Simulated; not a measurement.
**Energy of MoS₂ along a shift of atoms along one path**

System: MoS₂ (6 atoms in the cell).
Method: DFT LDA+D3(BJ), scalar-relativistic, plane waves, PAW, PAW set soft_1, no spin polarisation.

The 6 runs differ only in the geometry, by a shift of atoms along one path in a fixed cell. The shift s is measured from run 4: S3 moves along the Cartesian direction (0.00, 0.00, 1.00), and S4, S5 and S6 with it in fixed proportion. The structure derives from an entry of the Crystallography Open Database.

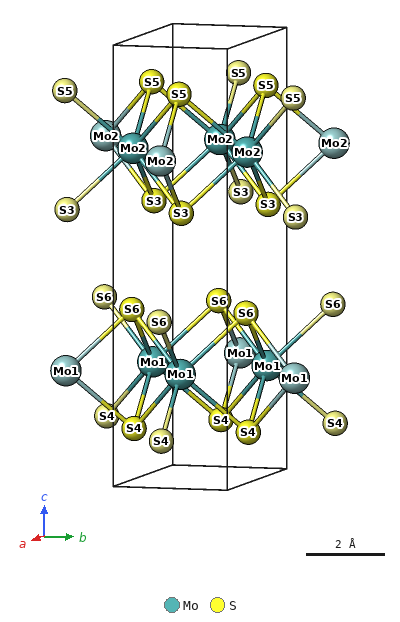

Figure 1. The structure of run 4 (ball-and-stick view of the cell 2 times as large as that of the calculation, set on its symmetry axes, seen slightly off an axis; neighbours outside the cell are drawn fainter; atoms are numbered from 1 in the order of the input). An atom can appear more than once, as a periodic image.

## Input of run 4
```yaml
crystal:
  lattice:
    - [3.0847526027, 0.0, 0.0]
    - [-1.5423763013, 2.6714741183, 0.0]
    - [0.0, 0.0, 11.4813913446]
  atoms:
    - { symbol: Mo, position: [0.3333333333, 0.6666666667, 0.25] }
    - { symbol: Mo, position: [0.6666666667, 0.3333333333, 0.75] }
    - { symbol: S, position: [0.3140555871, 0.6281111743, 0.6142432848] }
    - { symbol: S, position: [0.6473889205, 0.294777841, 0.1142432848] }
    - { symbol: S, position: [0.3526110795, 0.705222159, 0.8857567152] }
    - { symbol: S, position: [0.6859444129, 0.3718888257, 0.3857567152] }
basis:
  ecutwfc: 420
kpoints:
  mp_grid: { grid: [12, 12, 4] }
hamiltonian:
  xc: lda
  pseudopotentials: { kind: paw, paw: { folder: soft_1 } }
  dispersion: d3bj
scf:
  occupations: { method: gaussian, width: 0.05 }
output:
  forces: true
  stress: true
  eigenvalues: true
```

Command:
```bash
dft run input.yaml --threads 2 --pin off --max-ram 4096MiB --backend cpu --events-out ev --progress --plain --runs-dir out
```

Run 3 differs from it as follows:
```diff
-    - { symbol: S, position: [0.3140555871, 0.6281111743, 0.6142432848] }
-    - { symbol: S, position: [0.6473889205, 0.294777841, 0.1142432848] }
-    - { symbol: S, position: [0.3526110795, 0.705222159, 0.8857567152] }
-    - { symbol: S, position: [0.6859444129, 0.3718888257, 0.3857567152] }
+    - { symbol: S, position: [0.3140555871, 0.6281111743, 0.6125013356] }
+    - { symbol: S, position: [0.6473889205, 0.294777841, 0.1125013356] }
+    - { symbol: S, position: [0.3526110795, 0.705222159, 0.8874986644] }
+    - { symbol: S, position: [0.6859444129, 0.3718888257, 0.3874986644] }
```

## Results, with one run withheld

```csv
run,shift s of S3 (Å),"free energy per atom, from the lowest run given (meV)",pressure (GPa),gap on the mesh (eV),force along the path (eV/Å)
1,−0.0600,20.02,−5.56,0.28,4.415
2,−0.0400,7.90,−3.55,0.31,2.845
3,−0.0200,?,?,?,?
4,0.0000,0.00,0.82,0.36,−0.528
5,0.0200,4.75,3.20,0.39,−2.334
6,0.0400,15.65,5.70,0.41,−4.223
```

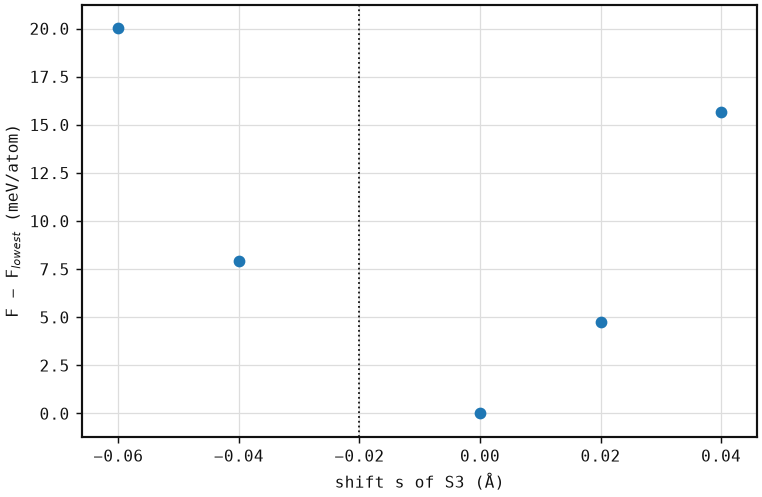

Figure 2. Free energy per atom of the runs given; the dotted line marks run 3.

Fit the runs given and predict run 3.

A cubic polynomial in the coordinate, fitted to the 5 runs given, misses them by under 0.01 meV per atom. With x = s + 0.0080, it reads F = −0.23602 − 28.614 x + 7227 x² + 5502.5 x³ (meV per atom). At run 3 it gives 1.14 meV per atom, and the run itself gives 1.14. The slope of the fit gives a force −dF/ds of 1.198 eV/Å along the path (summed over the atoms that move), and the printed forces give 1.198 eV/Å. The fit has its minimum at s = −0.0060 Å. The gap on the mesh goes, without turning, from 0.28 eV in run 1 to 0.41 eV in run 6; run 3 has 0.34 eV. These are gaps of this functional on this mesh, which can miss the band edges; they aren't the measured gap.

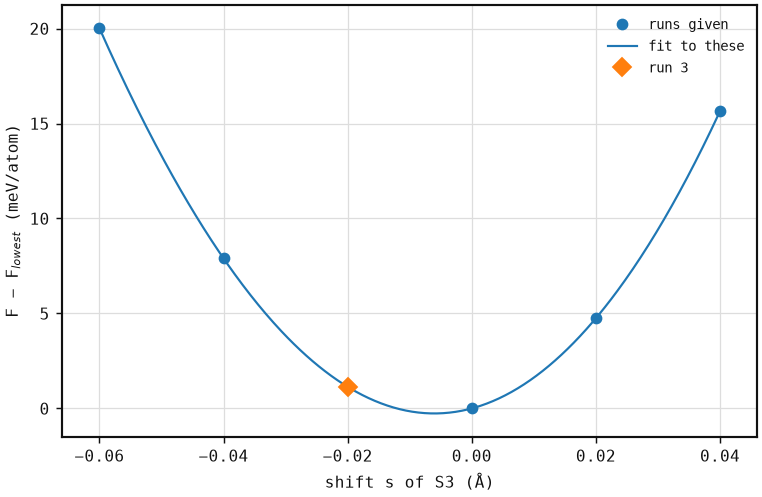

Figure 3. The fit and the withheld run.

## Output, shortened to warnings, some set-up lines, iterations and results (run 3)
```
Warning: [file] the record states the generating functional pbe (its physics header spells it `PBE`), which answers neither for hamiltonian.xc's functional nor for the lda family's — results may be inconsistent (PPs are generated against a specific XC)
Warning: [file] the record states the generating functional pbe (its physics header spells it `PBE`), which answers neither for hamiltonian.xc's functional nor for the lda family's — results may be inconsistent (PPs are generated against a specific XC)
Warning: the engine holds no damping parameters fitted to this dispersion correction and functional, so the run takes those fitted to pbe (hamiltonian.dispersion, under Limitations)
Basis set: ecut = 420 eV, 1863 PW (Γ)
Symmetry: 4 space group operations
k-points: 164 of 576
Initial density: superposition of atomic densities (chi_scale 0.1, normalization cell, long waves kept (reshape's long-wave potential 0.05 eV rms))
[...]
SCF iter   1: F=—  HF=-13174.104255 eV  |F-HF|=—  |Δ(HF+E_count)|=         —  Δρ=6.17e-2  dr2=4.76e0  ethr=3.10e-3  ⟨swp⟩=9.0  Hψ=28612  notcnv=0
SCF iter   2: F=—  HF=-13172.849557 eV  |F-HF|=—  |Δ(HF+E_count)|=    1.25e0  Δρ=3.20e-2  dr2=1.33e0  ethr=3.10e-3  ⟨swp⟩=2.3  Hψ=9596  notcnv=0  defer=245
SCF iter   3: F=—  HF=-13172.400663 eV  |F-HF|=—  |Δ(HF+E_count)|=   4.49e-1  Δρ=4.86e-3  dr2=2.80e-2  ethr=2.55e-3  ⟨swp⟩=2.8  Hψ=8691  notcnv=0  defer=245
SCF iter   4: F=—  HF=-13172.393489 eV  |F-HF|=—  |Δ(HF+E_count)|=   7.17e-3  Δρ=1.08e-3  dr2=1.93e-3  ethr=5.39e-5  ⟨swp⟩=2.0  Hψ=8438  notcnv=0  defer=97
SCF iter   5: F=—  HF=-13172.393425 eV  |F-HF|=—  |Δ(HF+E_count)|=   6.45e-5  Δρ=3.28e-4  dr2=9.20e-5  ethr=3.72e-6  ⟨swp⟩=2.2  Hψ=8494  notcnv=0  defer=97
SCF iter   6: F=—  HF=-13172.393422 eV  |F-HF|=—  |Δ(HF+E_count)|=   3.05e-6  Δρ=4.00e-5  dr2=1.66e-6  ethr=1.77e-7  ⟨swp⟩=2.1  Hψ=7862  notcnv=0  defer=97
SCF iter   7: F=—  HF=-13172.393422 eV  |F-HF|=—  |Δ(HF+E_count)|=   5.99e-7  Δρ=1.19e-5  dr2=1.56e-7  ethr=1.92e-10  ⟨swp⟩=11.3  Hψ=27907  notcnv=0
SCF iter   8: F=-13172.393422 eV  HF=-13172.393422 eV  |F-HF|=1.84e-9  |Δ(HF+E_count)|=   1.31e-8  Δρ=1.87e-6  dr2=4.11e-9  ethr=1.92e-10  ⟨swp⟩=5.0  Hψ=19355  notcnv=0
SCF 1 converged in 8 iterations: F = -13172.393422 eV  dr2 = 4.11e-9
SCF converged after 8 iterations
Free energy (F): -13172.393422 eV
Harris-Foulkes:  -13172.393422 eV  (|F-HF|=1.84e-9)
Internal energy: -13172.393422 eV  (E = F + TS)
E sigma→0 (E₀):  -13172.393422 eV
Fermi energy:    13.233972 eV
--- Per-component energies (eV) ---
  E_band       = -216.710201
  E_kinetic    = 1280.154858
  E_local      = -3323.563319  (includes V_loc(G=0)·N_el)
  E_nonlocal   = 449.294677
  E_hartree    = 1260.957663
  E_xc         = -708.284663
  E_vxc        = -777.084410  (∫ρ·V_xc dr)
  E_paw        = -8507.504210  (= ΣΔE_a)
  E_vpaw       = -367.429689  (= ΣTr[D̂ρ^β])
  E_aug_tail   = 0.000084  (compensation charges beyond the density's cutoff)
  E_ewald      = -3622.111941
  E_disp       = -2.894992  (pairwise vdW)
  E_core_change = 1.558422  (= ΣΔE_core)
  E_smearing   = -0.000000  (= −TS)
  E_closure    = -0.000000  (closes the sum)
  Σ components = -13172.393422   (vs F -13172.393422, Δ=0.00e0)
--- Forces (eV/Å), atoms counted from 1 ---
  atom   1  Mo    -0.00000000    -0.15515299     0.02034274
  atom   2  Mo     0.00000000     0.15515299    -0.02034274
  atom   3  S      0.00000000     0.94427878     0.30850601
  atom   4  S      0.00000000     1.11837334     0.29038755
  atom   5  S     -0.00000000    -1.11837334    -0.29038755
  atom   6  S     -0.00000000    -0.94427878    -0.30850601
  max |Σ_I F_I| component: 1.11e-16 eV/Å
--- Stress (GPa, compression-positive) ---
       -0.994846      -0.000000      -0.000000
       -0.000000      -1.054460      -9.722521
       -0.000000      -9.722521      -2.239226
  P = ⅓ Tr σ = -1.4295 GPa (-14.295 kbar)
```

Notes on the run: the PAW datasets were made with another functional; the dispersion correction has no parameters fitted for this combination and takes those fitted for PBE.

Cost: 6 timed runs behind this (LDA+D3(BJ) single point; inputs of 6 atoms) took 24 to 29 s of wall time each (median 27 s), on 2 threads of Arm Neoverse N1. The hosts were shared, and the program was a development build.
